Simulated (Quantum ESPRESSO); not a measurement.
# Electronic-structure run of Ti (part 1 of 2)

The run: band-structure run of Ti (Im-3m, 1 atom in the cell). Method and program: Kohn-Sham DFT of a periodic cell, PBEsol, GBRV 1.5 PBEsol, no spin polarisation (Quantum ESPRESSO 7.5).

The structure derives from an entry of the Crystallography Open Database.

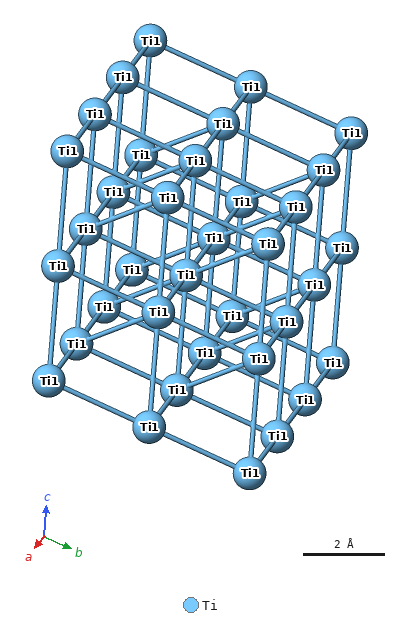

**Figure 1.** The input geometry (ball-and-stick view of the cell of the calculation, repeated 3 × 2 × 2, seen slightly off an axis; atoms are numbered from 1 in the order of the input). An atom can appear more than once, as a periodic image.

Input
```
&CONTROL
  calculation = 'scf'
  prefix = 'pwscf'
  outdir = './tmp'
  pseudo_dir = './pseudo'
  tprnfor = .true.
  tstress = .true.
  disk_io = 'low'
/
&SYSTEM
  ibrav = 0
  nat = 1
  ntyp = 1
  ecutwfc = 45
  ecutrho = 360
  nbnd = 12
  occupations = 'smearing'
  smearing = 'fd'
  degauss = 0.00367493
/
&ELECTRONS
  conv_thr = 2d-10
  electron_maxstep = 120
  mixing_beta = 0.5
/
ATOMIC_SPECIES
Ti    47.8670 ti_pbesol_v1.4.uspp.F.UPF
CELL_PARAMETERS bohr
  -3.1010405705    3.1010405705    3.1010405705
   3.1010405705   -3.1010405705    3.1010405705
   3.1010405705    3.1010405705   -3.1010405705
ATOMIC_POSITIONS bohr
Ti     0.0000000000    0.0000000000    0.0000000000
K_POINTS automatic
11 11 11 0 0 0
```

File bands.in
```
&CONTROL
  calculation = 'bands'
  prefix = 'pwscf'
  outdir = './tmp'
  pseudo_dir = './pseudo'
  disk_io = 'low'
  verbosity = 'high'
/
&SYSTEM
  ibrav = 0
  nat = 1
  ntyp = 1
  ecutwfc = 45
  ecutrho = 360
  nbnd = 12
  occupations = 'smearing'
  smearing = 'fd'
  degauss = 0.00367493
/
&ELECTRONS
  conv_thr = 1d-08
  electron_maxstep = 120
  mixing_beta = 0.5
  diago_full_acc = .true.
  startingwfc = 'random'
/
ATOMIC_SPECIES
Ti    47.8670 ti_pbesol_v1.4.uspp.F.UPF
CELL_PARAMETERS bohr
  -3.1010405705    3.1010405705    3.1010405705
   3.1010405705   -3.1010405705    3.1010405705
   3.1010405705    3.1010405705   -3.1010405705
ATOMIC_POSITIONS bohr
Ti     0.0000000000    0.0000000000    0.0000000000
K_POINTS crystal
60
 0.0000000000  0.0000000000  0.0000000000 1
 0.0416666667 -0.0416666667  0.0416666667 1
 0.0833333333 -0.0833333333  0.0833333333 1
 0.1250000000 -0.1250000000  0.1250000000 1
 0.1666666667 -0.1666666667  0.1666666667 1
 0.2083333333 -0.2083333333  0.2083333333 1
 0.2500000000 -0.2500000000  0.2500000000 1
 0.2916666667 -0.2916666667  0.2916666667 1
 0.3333333333 -0.3333333333  0.3333333333 1
 0.3750000000 -0.3750000000  0.3750000000 1
 0.4166666667 -0.4166666667  0.4166666667 1
 0.4583333333 -0.4583333333  0.4583333333 1
 0.5000000000 -0.5000000000  0.5000000000 1
 0.4375000000 -0.4375000000  0.5000000000 1
 0.3750000000 -0.3750000000  0.5000000000 1
 0.3125000000 -0.3125000000  0.5000000000 1
 0.2500000000 -0.2500000000  0.5000000000 1
 0.1875000000 -0.1875000000  0.5000000000 1
 0.1250000000 -0.1250000000  0.5000000000 1
 0.0625000000 -0.0625000000  0.5000000000 1
 0.0000000000  0.0000000000  0.5000000000 1
 0.0000000000  0.0000000000  0.4444444444 1
 0.0000000000  0.0000000000  0.3888888889 1
 0.0000000000  0.0000000000  0.3333333333 1
 0.0000000000  0.0000000000  0.2777777778 1
 0.0000000000  0.0000000000  0.2222222222 1
 0.0000000000  0.0000000000  0.1666666667 1
 0.0000000000  0.0000000000  0.1111111111 1
 0.0000000000  0.0000000000  0.0555555556 1
 0.0000000000  0.0000000000  0.0000000000 1
 0.0227272727  0.0227272727  0.0227272727 1
 0.0454545455  0.0454545455  0.0454545455 1
 0.0681818182  0.0681818182  0.0681818182 1
 0.0909090909  0.0909090909  0.0909090909 1
 0.1136363636  0.1136363636  0.1136363636 1
 0.1363636364  0.1363636364  0.1363636364 1
 0.1590909091  0.1590909091  0.1590909091 1
 0.1818181818  0.1818181818  0.1818181818 1
 0.2045454545  0.2045454545  0.2045454545 1
 0.2272727273  0.2272727273  0.2272727273 1
 0.2500000000  0.2500000000  0.2500000000 1
 0.2708333333  0.1875000000  0.2708333333 1
 0.2916666667  0.1250000000  0.2916666667 1
 0.3125000000  0.0625000000  0.3125000000 1
 0.3333333333  0.0000000000  0.3333333333 1
 0.3541666667 -0.0625000000  0.3541666667 1
 0.3750000000 -0.1250000000  0.3750000000 1
 0.3958333333 -0.1875000000  0.3958333333 1
 0.4166666667 -0.2500000000  0.4166666667 1
 0.4375000000 -0.3125000000  0.4375000000 1
 0.4583333333 -0.3750000000  0.4583333333 1
 0.4791666667 -0.4375000000  0.4791666667 1
 0.5000000000 -0.5000000000  0.5000000000 1
 0.2500000000  0.2500000000  0.2500000000 1
 0.2083333333  0.2083333333  0.2916666667 1
 0.1666666667  0.1666666667  0.3333333333 1
 0.1250000000  0.1250000000  0.3750000000 1
 0.0833333333  0.0833333333  0.4166666667 1
 0.0416666667  0.0416666667  0.4583333333 1
 0.0000000000  0.0000000000  0.5000000000 1
```

Run on 1 thread of Arm Neoverse V2, 24 GiB of memory available, shared host.

Launched with:
```bash
OMP_NUM_THREADS=1 pw.x -in pw.in > pw.out
OMP_NUM_THREADS=1 pw.x -in bands.in > bands.out
```

The program's output
```
This program is part of the open-source Quantum ESPRESSO suite
     for quantum simulation of materials; please cite
         "P. Giannozzi et al., J. Phys.:Condens. Matter 21 395502 (2009);
         "P. Giannozzi et al., J. Phys.:Condens. Matter 29 465901 (2017);
         "P. Giannozzi et al., J. Chem. Phys. 152 154105 (2020);
          URL
     in publications or presentations arising from this work. More details at

     Message from routine setup:
     using ibrav=0 with symmetry is DISCOURAGED, use correct ibrav instead

     G-vector sticks info
     --------------------
     sticks:   dense  smooth     PW     G-vecs:    dense   smooth      PW
     Sum         781     391    129                13811     4897     959

     Using Slab Decomposition

     bravais-lattice index     =            0
     lattice parameter (alat)  =       5.3712  a.u.
     unit-cell volume          =     119.2840 (a.u.)^3
     number of atoms/cell      =            1
     number of atomic types    =            1
     number of electrons       =        12.00
     number of Kohn-Sham states=           12
     kinetic-energy cutoff     =      45.0000  Ry
     charge density cutoff     =     360.0000  Ry
     scf convergence threshold =      2.0E-10
     mixing beta               =       0.5000
     number of iterations used =            8  plain     mixing
     Exchange-correlation= SLA  PW   PSX  PSC
                           (   1   4  10   8   0   0   0)

     celldm(1)=   5.371160  celldm(2)=   0.000000  celldm(3)=   0.000000
     celldm(4)=   0.000000  celldm(5)=   0.000000  celldm(6)=   0.000000

     crystal axes: (cart. coord. in units of alat)
               a(1) = (  -0.577350   0.577350   0.577350 )
               a(2) = (   0.577350  -0.577350   0.577350 )
               a(3) = (   0.577350   0.577350  -0.577350 )

     reciprocal axes: (cart. coord. in units 2 pi/alat)
               b(1) = ( -0.000000  0.866025  0.866025 )
               b(2) = (  0.866025 -0.000000  0.866025 )
               b(3) = (  0.866025  0.866025  0.000000 )

     PseudoPot. # 1 for Ti read from file:
     ti_pbesol_v1.4.uspp.F.UPF
     Pseudo is Ultrasoft + core correction, Zval = 12.0
     Generated by new atomic code, or converted to UPF format
     Using radial grid of  851 points,  6 beta functions with:
                l(1) =   0
                l(2) =   0
                l(3) =   1
                l(4) =   1
                l(5) =   2
                l(6) =   2
     Q(r) pseudized with  6 coefficients,  rinner =    1.000   1.000   1.000
                                                       1.000   1.000

     atomic species   valence    mass     pseudopotential
     Ti               12.00    47.86700     Ti( 1.00)

     48 Sym. Ops., with inversion, found

   Cartesian axes

     site n.     atom                  positions (alat units)
         1        Ti     tau(   1) = (   0.0000000   0.0000000   0.0000000  )

     number of k points=    56  Fermi-Dirac smearing, width (Ry)=  0.0037
                       cart. coord. in units 2pi/alat
        k(    1) = (   0.0000000   0.0000000   0.0000000), wk =   0.0015026
        k(    2) = (   0.0787296   0.0787296   0.0000000), wk =   0.0180316
        k(    3) = (   0.1574592   0.1574592   0.0000000), wk =   0.0180316
        k(    4) = (   0.2361887   0.2361887   0.0000000), wk =   0.0180316
        k(    5) = (   0.3149183   0.3149183   0.0000000), wk =   0.0180316
        k(    6) = (   0.3936479   0.3936479   0.0000000), wk =   0.0180316
        k(    7) = (   0.1574592   0.0787296   0.0787296), wk =   0.0360631
        k(    8) = (   0.2361887   0.1574592   0.0787296), wk =   0.0721262
        k(    9) = (   0.3149183   0.2361887   0.0787296), wk =   0.0721262
        k(   10) = (   0.3936479   0.3149183   0.0787296), wk =   0.0721262
        k(   11) = (   0.4723775   0.3936479   0.0787296), wk =   0.0360631
        k(   12) = (   0.3149183   0.1574592   0.1574592), wk =   0.0360631
        k(   13) = (   0.3936479   0.2361887   0.1574592), wk =   0.0721262
        k(   14) = (   0.4723775   0.3149183   0.1574592), wk =   0.0721262
        k(   15) = (   0.4723775   0.2361887   0.2361887), wk =   0.0360631
        k(   16) = (   0.5511071   0.3149183   0.2361887), wk =   0.0360631
        k(   17) = (   0.1574592   0.1574592   0.1574592), wk =   0.0120210
        k(   18) = (   0.2361887   0.2361887   0.1574592), wk =   0.0360631
        k(   19) = (   0.3149183   0.3149183   0.1574592), wk =   0.0360631
        k(   20) = (   0.3936479   0.3936479   0.1574592), wk =   0.0360631
        k(   21) = (  -0.0000000  -0.0000000   0.1574592), wk =   0.0090158
        k(   22) = (   0.3149183   0.2361887   0.2361887), wk =   0.0360631
        k(   23) = (   0.3936479   0.3149183   0.2361887), wk =   0.0721262
        k(   24) = (   0.4723775   0.3936479   0.2361887), wk =   0.0360631
        k(   25) = (   0.0000000  -0.0787296   0.2361887), wk =   0.0360631
        k(   26) = (   0.4723775   0.3149183   0.3149183), wk =   0.0360631
        k(   27) = (  -0.0000000  -0.1574592   0.3149183), wk =   0.0360631
        k(   28) = (   0.0787296  -0.0787296   0.3149183), wk =   0.0360631
        k(   29) = (  -0.0000000  -0.2361887   0.3936479), wk =   0.0360631
        k(   30) = (   0.0787296  -0.1574592   0.3936479), wk =   0.0721262
        k(   31) = (  -0.0000000  -0.3149183   0.4723775), wk =   0.0360631
        k(   32) = (   0.0787296  -0.2361887   0.4723775), wk =   0.0721262
        k(   33) = (   0.1574592  -0.1574592   0.4723775), wk =   0.0360631
        k(   34) = (  -0.7872958  -0.3149183  -0.3149183), wk =   0.0360631
        k(   35) = (  -0.7085662  -0.2361887  -0.3149183), wk =   0.0721262
        k(   36) = (  -0.6298367  -0.2361887  -0.2361887), wk =   0.0120210
        k(   37) = (   0.3149183   0.3149183   0.3149183), wk =   0.0120210
        k(   38) = (   0.3936479   0.3936479   0.3149183), wk =   0.0360631
        k(   39) = (   0.0000000   0.0000000   0.3149183), wk =   0.0090158
        k(   40) = (   0.4723775   0.3936479   0.3936479), wk =   0.0120210
        k(   41) = (  -0.0000000  -0.0787296   0.3936479), wk =   0.0360631
        k(   42) = (  -0.0000000  -0.1574592   0.4723775), wk =   0.0360631
        k(   43) = (   0.0787296  -0.0787296   0.4723775), wk =   0.0360631
        k(   44) = (  -0.0000000  -0.2361887   0.5511071), wk =   0.0360631
        k(   45) = (   0.0787296  -0.1574592   0.5511071), wk =   0.0721262
        k(   46) = (  -0.7872958  -0.2361887  -0.2361887), wk =   0.0360631
        k(   47) = (  -0.7085662  -0.1574592  -0.2361887), wk =   0.0360631
        k(   48) = (  -0.0000000  -0.0000000   0.4723775), wk =   0.0090158
        k(   49) = (  -0.0000000  -0.0787296   0.5511071), wk =   0.0360631
        k(   50) = (  -0.0000000  -0.1574592   0.6298367), wk =   0.0360631
        k(   51) = (   0.0787296  -0.0787296   0.6298367), wk =   0.0360631
        k(   52) = (  -0.7872958  -0.1574592  -0.1574592), wk =   0.0360631
        k(   53) = (  -0.0000000  -0.0000000   0.6298367), wk =   0.0090158
        k(   54) = (  -0.0000000  -0.0787296   0.7085662), wk =   0.0360631
        k(   55) = (  -0.7872958  -0.0787296  -0.0787296), wk =   0.0120210
        k(   56) = (  -0.0000000  -0.0000000   0.7872958), wk =   0.0090158

     Dense  grid:    13811 G-vectors     FFT dimensions: (  36,  36,  36)

     Smooth grid:     4897 G-vectors     FFT dimensions: (  24,  24,  24)

     Check: negative core charge=   -0.000016

     Initial potential from superposition of free atoms

     starting charge      11.0000, renormalised to      12.0000

     negative rho (up, down):  5.982E-04 0.000E+00
     Starting wfcs are   10 randomized atomic wfcs +    2 random wfcs

     Self-consistent Calculation

     iteration #  1     ecut=    45.00 Ry     beta= 0.50
     Davidson diagonalization with overlap
     ethr =  1.00E-02,  avg # of iterations =  4.7

     negative rho (up, down):  1.139E-03 0.000E+00

     total energy              =    -118.94275291 Ry
     estimated scf accuracy    <       0.71100686 Ry

     iteration #  2     ecut=    45.00 Ry     beta= 0.50
     Davidson diagonalization with overlap
     ethr =  5.93E-03,  avg # of iterations =  2.1

     negative rho (up, down):  4.949E-04 0.000E+00

     total energy              =    -119.12897592 Ry
     estimated scf accuracy    <       0.03611210 Ry

     iteration #  3     ecut=    45.00 Ry     beta= 0.50
     Davidson diagonalization with overlap
     ethr =  3.01E-04,  avg # of iterations =  2.1

     negative rho (up, down):  4.083E-04 0.000E+00

     total energy              =    -119.13631611 Ry
     estimated scf accuracy    <       0.00028075 Ry

     iteration #  4     ecut=    45.00 Ry     beta= 0.50
     Davidson diagonalization with overlap
     ethr =  2.34E-06,  avg # of iterations =  4.0

     negative rho (up, down):  4.066E-04 0.000E+00

     total energy              =    -119.13636625 Ry
     estimated scf accuracy    <       0.00003596 Ry

     iteration #  5     ecut=    45.00 Ry     beta= 0.50
     Davidson diagonalization with overlap
     ethr =  3.00E-07,  avg # of iterations =  1.8

     negative rho (up, down):  4.040E-04 0.000E+00

     total energy              =    -119.13637205 Ry
     estimated scf accuracy    <       0.00000066 Ry

     iteration #  6     ecut=    45.00 Ry     beta= 0.50
     Davidson diagonalization with overlap
     ethr =  5.50E-09,  avg # of iterations =  1.7

     negative rho (up, down):  4.039E-04 0.000E+00

     total energy              =    -119.13637189 Ry
     estimated scf accuracy    <       0.00000037 Ry

     iteration #  7     ecut=    45.00 Ry     beta= 0.50
     Davidson diagonalization with overlap
     ethr =  3.05E-09,  avg # of iterations =  1.9

     negative rho (up, down):  4.040E-04 0.000E+00

     total energy              =    -119.13637200 Ry
     estimated scf accuracy    <       0.00000003 Ry

     iteration #  8     ecut=    45.00 Ry     beta= 0.50
     Davidson diagonalization with overlap
     ethr =  2.30E-10,  avg # of iterations =  1.2

     negative rho (up, down):  4.040E-04 0.000E+00

     End of self-consistent calculation

          k = 0.0000 0.0000 0.0000 (   603 PWs)   bands (ev):
```

Time and hardware: the PBEsol band structure behind this needed 8.2 s of wall time on one thread of Arm Neoverse V2. The machine was shared with other jobs, which can slow a run.
